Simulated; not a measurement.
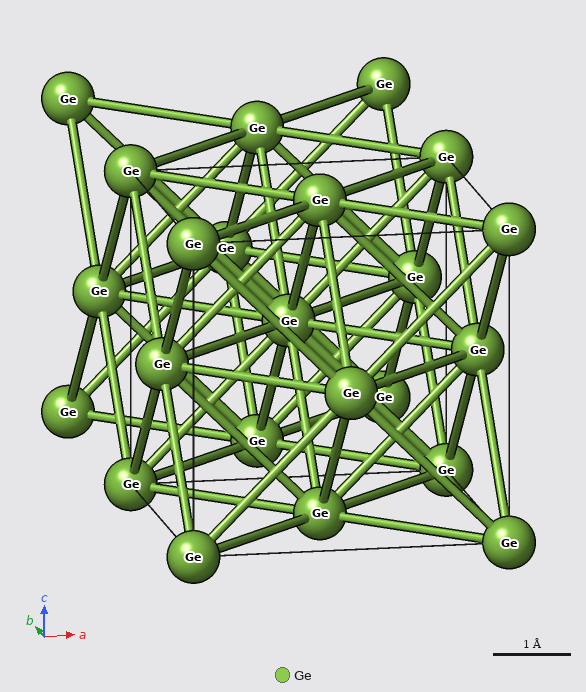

This is a symmetric starting cell of Ge. The picture is a ball-and-stick view of the conventional cell (4 times the calculation's cell), repeated 1 × 2 × 1 with one cell outlined, seen slightly off an axis. Lengths and directions refer to the drawn axes.

The calculation used DFT PBEsol, scalar-relativistic, plane waves, PAW. Set-up: plane-wave cutoff 420 eV; k-point mesh 18 × 18 × 18; occupations gaussian; smearing width 0.1 eV; no spin polarisation.

The variant: All lengths are scaled by +4.7 % (volume +14.7 %), the atoms keeping their fractional coordinates. No relaxation follows. The starting cell wasn't computed here and needn't be at equilibrium, so pressure and forces aren't due to the change alone.

Predict the response.

Some distances before and after: Ge–Ge 2.968 → 3.106 Å. The space group stays Fm-3m (No. 225). The pressure is −7.4 GPa (not all of it need come from the change, since the unchanged cell can be under pressure at this level too). All forces vanish by symmetry.

The changed structure in the same view:

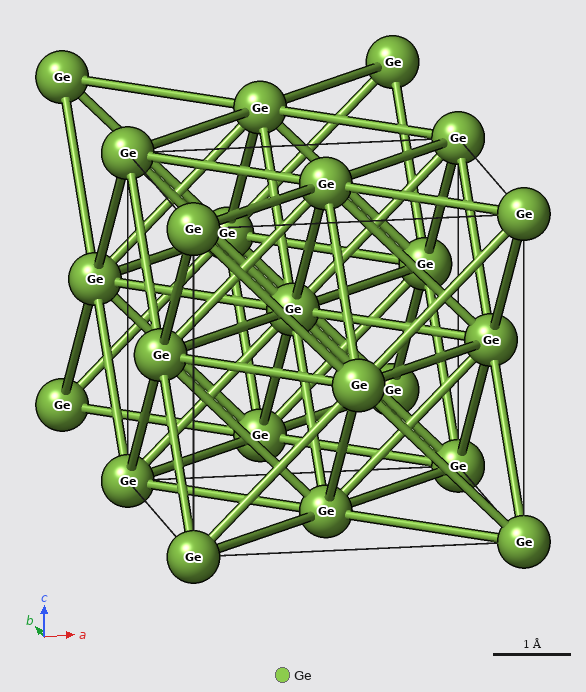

Timing: the PBEsol single point behind this took 7.4 s on one thread (processor not recorded). The command was `dft run input.yaml --threads 1 --pin off --max-ram 1331MiB --backend cpu --events-out ev --progress --plain --runs-dir out`. The program was a development build.
